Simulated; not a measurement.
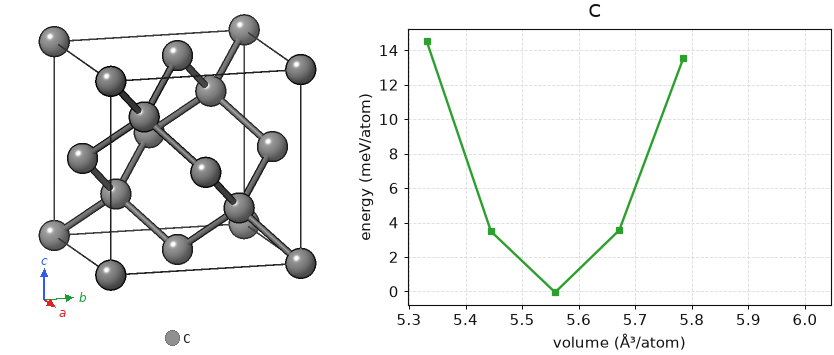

The picture above shows the energy against volume for C, space group Fd-3m (No. 227). The conventional cell is drawn beside the plot.

Cell as given: a = 2.522 Å, b = 2.522 Å, c = 2.522 Å, α = 60.00°, β = 60.00°, γ = 60.00°; 2 atoms.

Method: plane-wave DFT, no spin polarisation; energies at scaled volumes of the given cell, shape and fractions fixed, counted from the fit's minimum, third-order Birch-Murnaghan fit. Level: BHLYP.

- k mesh: 7×7×7
- occupations: Fermi–Dirac
- smearing width: 0.05 eV
- potentials: built-in PAW
- wave cutoff: 420 eV
- density cutoff: 1680 eV

The points at volume 5.8987 Å³/atom and 6.0122 Å³/atom are left out of the plot. What values does the calculation give there?

```tsv
volume (Å³/atom)	energy (meV/atom)
5.8987	29.29
6.0122	50.35
```

Keep in mind: coarse k mesh; the functional was run on potentials made for another functional.

Cost: the BHLYP equation of state behind this (2 atoms in its input) took 31 s of wall time on 2 threads of Arm Neoverse V1. The host was shared with other jobs. The program was a development build.
